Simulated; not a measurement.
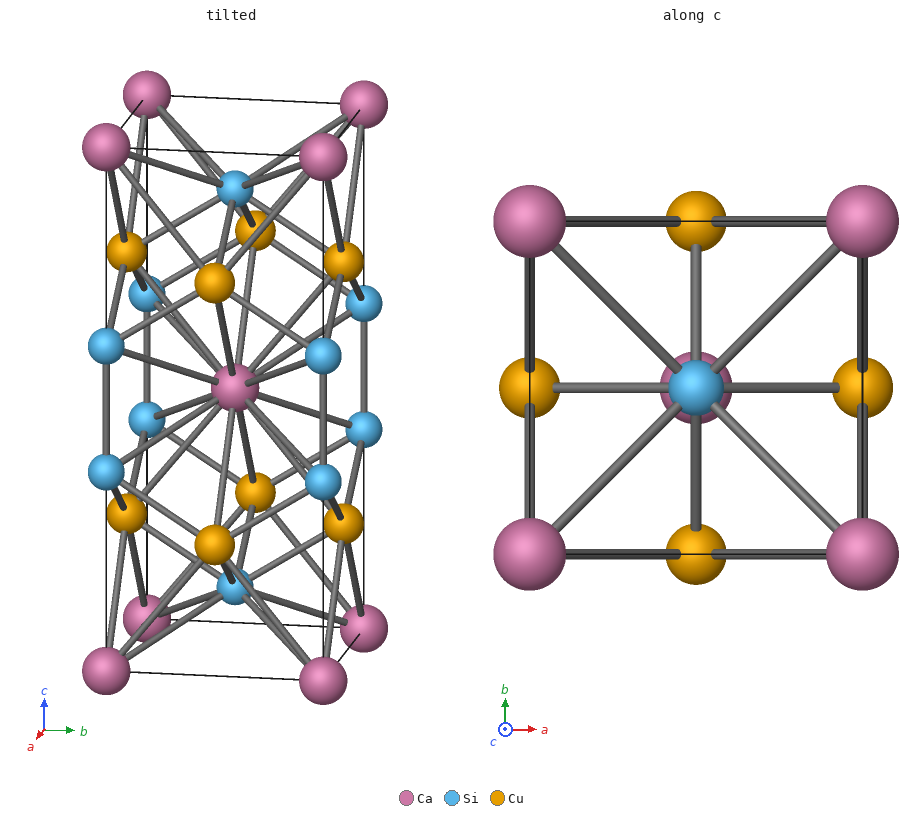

View slightly off an axis and along the c axis, drawn as a ball-and-stick model. The parallelepiped is the conventional unit cell. Cell: a = 4.03 Å, b = 4.03 Å, c = 9.86 Å, α = 90.00°, β = 90.00°, γ = 90.00°.

Its origin is a structure as deposited in the Crystallography Open Database. Earlier steps of the study may have refined or changed the cell and positions. A calculation with the program used it as input.

In words:

Answer. The stoichiometry is CaCu2Si2. The symmetry is that of I4/mmm (No. 139), on a body-centred tetragonal lattice. In terms of structure types, this is ThCr₂Si₂ type. Atoms per cell: 10 (2 Ca, 4 Cu, 4 Si).

The numbers come from DFT r2SCAN, scalar-relativistic, plane waves, PAW, using plane waves to 500 eV, k-points about 0.18 Å⁻¹ apart, Gaussian smearing of 0.1 eV, no spin polarisation.

Is the electronic structure metallic or gapped?

Answer. No gap: in this calculation bands cross the Fermi level.

List the Bader charges.

Answer. Ca +1.38 e; Cu -0.28 e; Si -0.41 e.

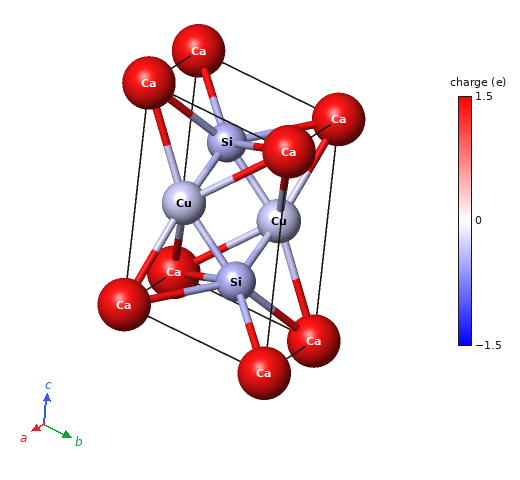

The atoms coloured by those charges. The run's cell of 5 atoms is drawn in a reduced setting, so axes and origin can differ from the first picture.

Do the forces and the stress vanish for this geometry?

Answer. Yes. All forces vanish to within 0.01 eV/Å. The pressure is 0.0 GPa, close to zero.

Timing: the r2SCAN single point behind this (5 atoms in its input) needed 8.1 min of wall time on one thread of Intel Xeon at 2.5 GHz (Skylake/Cascade Lake), with a peak memory of 1.5 GiB. Launch command: `dft run input.yaml --threads 1 --pin off --max-ram 2560MiB --backend cpu --events-out ev --progress --plain --runs-dir out`. The host was shared, and the program was a development build.
